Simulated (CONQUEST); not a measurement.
## CdS: 7 runs along one coordinate

System: CdS (P6₃mc, 8 atoms in the cell).
Method: Kohn-Sham DFT of a periodic cell, PBEsol, PseudoDojo NC PBEsol, no spin polarisation (CONQUEST 1.3).

The 7 runs differ only in the geometry, by an even scaling of the cell at fixed fractional positions. The structure derives from an entry of the Crystallography Open Database.

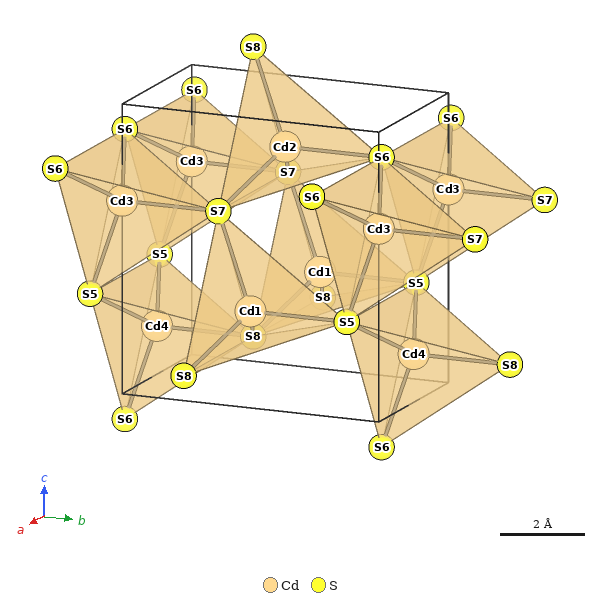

Figure 1. The structure of run 4 (polyhedral view of the cell of the calculation, seen slightly off an axis; polyhedra are completed across the faces of the cell; atoms are numbered from 1 in the order of the input). An atom can appear more than once, as a periodic image.

**Input of run 4**
```
IO.Title CdS
IO.Coordinates coords.dat
IO.FractionalAtomicCoords T
IO.Iprint 2
IO.Iprint_init 1
General.NumberOfSpecies 2
General.PseudopotentialType hamann
AtomMove.TypeOfRun static
AtomMove.FullStress T
Grid.PointsAlongX 40
Grid.PointsAlongY 64
Grid.PointsAlongZ 72
DM.SolutionMethod diagon
Diag.MPMesh T
Diag.GammaCentred T
Diag.MPMeshX 7
Diag.MPMeshY 4
Diag.MPMeshZ 4
Diag.kT 0.00183747
minE.SCTolerance 1e-6
SC.MaxIters 100
IO.AtomChargeOutput T
%block ChemicalSpeciesLabel
1 112.410 Cd
2 32.070 S
%endblock
```

Command:
```bash
OMP_NUM_THREADS=1 Conquest
```

Lattice vectors (Å) and fractional positions of run 4:
```
   4.150000    0.000000    0.000000
   0.000000    6.737000    0.000000
   0.000000    0.000000    7.188011
Cd  0.000000  0.500000  0.333333
Cd  0.500000  0.500000  0.833333
Cd  0.000000  0.000000  0.666667
Cd  0.500000  0.000000  0.166667
S   0.000000  0.875000  0.333333
S   0.500000  0.875000  0.833333
S   0.000000  0.375000  0.666667
S   0.500000  0.375000  0.166667
```

Run 2 has the same physical settings and fractional positions; its lattice vectors (Å) are:
```
   4.093912    0.000000    0.000000
   0.000000    6.645948    0.000000
   0.000000    0.000000    7.090864
```

**Results, with one run withheld**

```csv
run,volume per atom (Å³),"free energy per atom, from the lowest run given (meV)",pressure (GPa),gap on the mesh (eV)
1,23.614,17.43,4.10,1.42
2,24.116,?,?,?
3,24.618,1.48,1.10,1.30
4,25.121,0.00,−0.14,1.24
5,25.623,2.31,−1.30,1.19
6,26.126,8.00,−2.31,1.13
7,26.628,16.74,−3.26,1.08
```

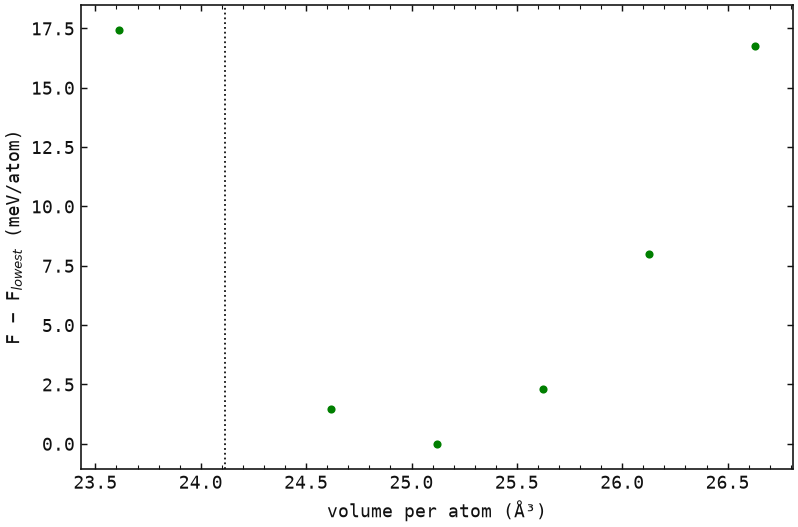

Figure 2. Free energy per atom of the runs given; the dotted line marks run 2.

Fit the runs given and predict run 2.

A cubic polynomial in V^(−2/3) (the Birch–Murnaghan form), fitted to the 6 runs given, misses them by at most 0.01 meV per atom. With x = V^(−2/3) − 0.11617 Å⁻², it reads F = 0.27015 − 959.51 x + 7.8108e+05 x² + 8.7073e+05 x³ (meV per atom). At run 2 it gives 7.13 meV per atom, and the run itself gives 7.11. The slope of the fit gives a pressure −dF/dV of 2.52 GPa there, and the run prints 2.49 GPa. The fit has its minimum at 25.057 Å³ per atom, where V d²F/dV² gives 60.7 GPa. Cell shape and fractional positions are held, so this is the stiffness under even scaling; the relaxed bulk modulus wasn't computed. The gap on the mesh goes, without turning, from 1.42 eV in run 1 to 1.08 eV in run 7; run 2 has 1.36 eV. These are gaps of this functional on this mesh, which can miss the band edges; they aren't the measured gap.

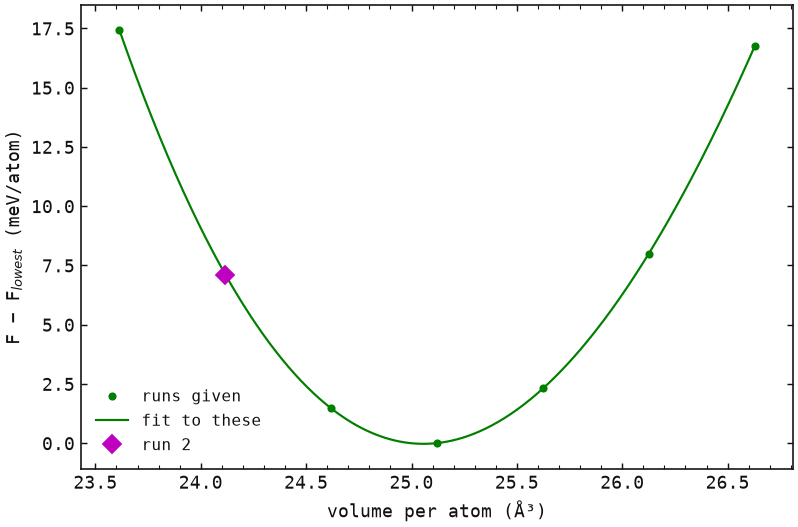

Figure 3. The fit and the withheld run.

**Some lines of the output (run 2)**
```
[...]
      Using Fermi-Dirac smearing
          DFT Total Energy                 :      -744.923853689684620 Ha
          DFT Total Energy                 :      -745.010798214026863 Ha
          DFT Total Energy                 :      -745.014860439896665 Ha
          DFT Total Energy                 :      -745.014883838843389 Ha
          DFT Total Energy                 :      -745.014883978917396 Ha
          DFT Total Energy                 :      -745.014884003999668 Ha
      |* DFT total energy        =      -745.014884003999668 Ha
    force: Average pressure:      2.49279832 GPa
```

Notes: With a small basis of atomic orbitals these values can differ much from converged plane-wave results.

Timing: 7 timed runs behind this (PBEsol equation of state) needed 42 to 59 s of wall time each (median 50 s), on one thread of Intel Xeon 6975P-C (Granite Rapids). The hosts were shared, so the times are rough.
